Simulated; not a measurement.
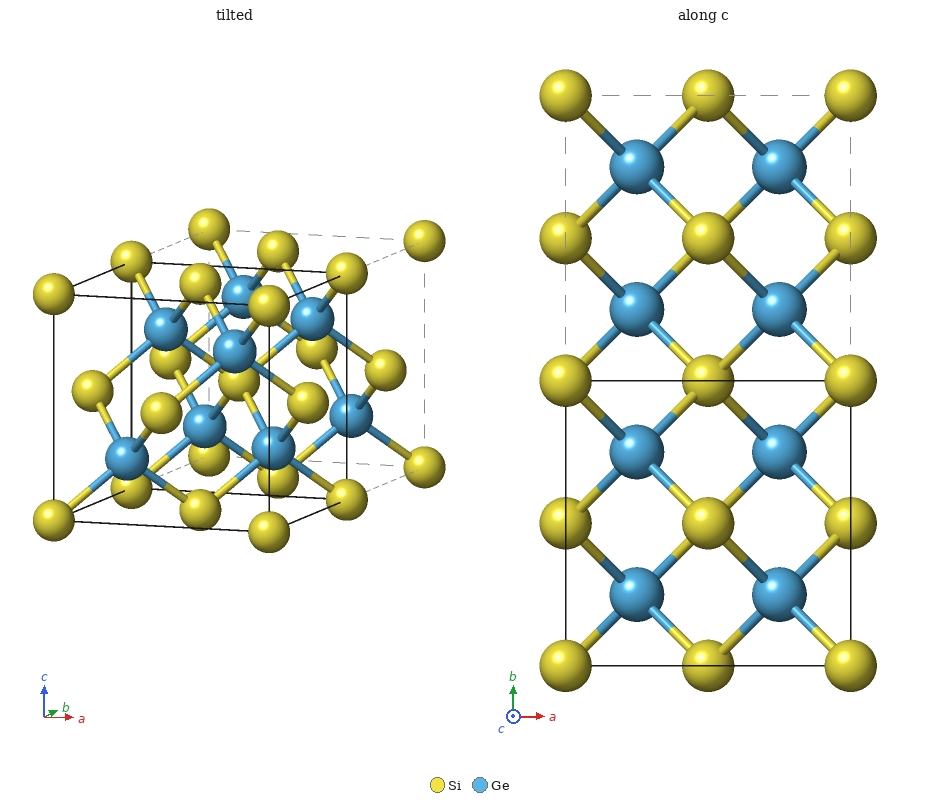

View slightly off an axis and along the c axis, drawn as a ball-and-stick model. The structure is repeated 1×2×1 times; solid lines mark one conventional unit cell.

SiGe, space group F-43m (No. 216), a = 5.54 Å, b = 5.54 Å, c = 5.54 Å, α = 90.00°, β = 90.00°, γ = 90.00°.

Level of theory and settings: unnamed code, G0W0 on PBE, plane waves, PAW, a 420 eV plane-wave basis, k-points about 0.49 Å⁻¹ apart, no spin polarisation.

What does the calculation say: metal or gapped?

Answer. A semiconductor with a GW gap of 1.00 eV on the k-mesh; by the Kohn–Sham levels that the GW step starts from, with a gap of 0.60 eV, indirect; the smallest direct gap is 1.65 eV.

Origin of the cell: a structure listed in the Materials Project. Earlier steps of the study may have refined or changed the cell and positions. A calculation with the program used it as input.

The run behind this (2 atoms in its input) needed 19 s (wall time) on 2 threads of Arm Neoverse N1, with a peak memory of 0.36 GiB. The host was shared, and the program was a development build.
